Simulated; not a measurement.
Structure: Sr₅LaEu₄Si₂₀ (alloy), 30 atoms in the cell; a = 9.61 Å, b = 9.61 Å, c = 9.63 Å, α = 119.95°, β = 119.95°, γ = 90.00°.

Method: DFT PBEsol, scalar-relativistic, plane waves, PAW, spin-polarised, one k point, Γ, 420 eV cutoff, Gaussian smearing of 0.05 eV.

How will the Eu f shell be filled?

Counting eigenvalues over 0.6 as filled, Eu has 7 filled f states (f⁷), 7 up and 0 down; the eigenvalues sum to 6.8.

The run may have settled in a state above the lowest, so this need not be the ground state. The atoms aren't at rest in this cell (largest force 0.7 eV/Å), so the relaxed material can differ. The k mesh is coarse for this system. Spin-orbit coupling is left out, which matters for Eu. Open shells can settle in several states, and this one need not be the lowest.

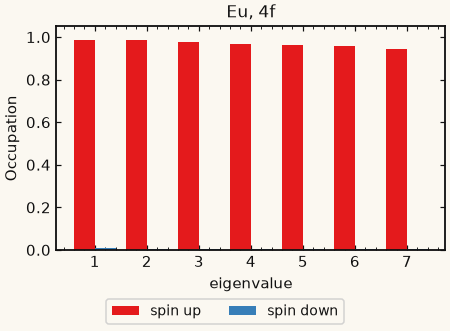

Eigenvalues of the local occupation matrix of the f shell (Löwdin-orthogonalised atomic projectors).

Timing: the PBEsol single point behind this (30 atoms in its input) took 8.4 s (wall time) on 8 threads of Arm Neoverse V1, with a peak memory of 1.1 GiB. The host was shared with other jobs. The program was a development build.
